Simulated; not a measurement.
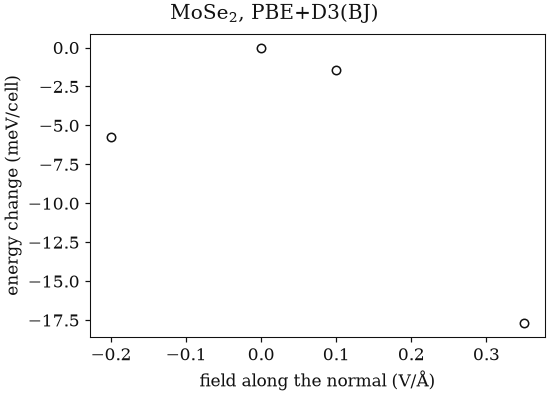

Plotted: energy change against field along the normal for MoSe₂ (a slab or sheet, periodic in two directions).

Structure:
```yaml
crystal:
  lattice:
    - [3.28221, 0.00000, 0.00000]
    - [-1.64111, 2.84248, 0.00000]
    - [0.00000, 0.00000, 32.68319]
  atoms:
    - { symbol: Se, position: [0.33333, 0.66667, 0.44874] }
    - { symbol: Mo, position: [0.00000, 0.00000, 0.49999] }
    - { symbol: Se, position: [0.33333, 0.66667, 0.55124] }
```

Method: a free-standing sheet in an external electric field along +c, atoms held, the sheet is isolated along c, plane waves with PAW datasets, Γ-centred k mesh. Level: PBE with D3(BJ), no spin polarisation.

wave cutoff 420 eV; k mesh 12×12×1; occupations Gaussian; smearing width 0.02 eV; cell kind slab; boundary isolated.

The point at field along the normal 0.20 V/Å is left out of the plot. What does the calculation give there?

```json
{"field along the normal (V/Å)": "0.20", "energy change (meV/cell)": "-5.77"}
```

Note: xc potential rough in thin density.

Time and hardware: 4 timed runs behind this (PBE+D3(BJ) single point; inputs of 3 atoms) needed 2.4 to 2.6 s of wall time each, on 4 threads of AMD EPYC 9R45 (Zen 5). The hosts were shared, and the program was a development build.
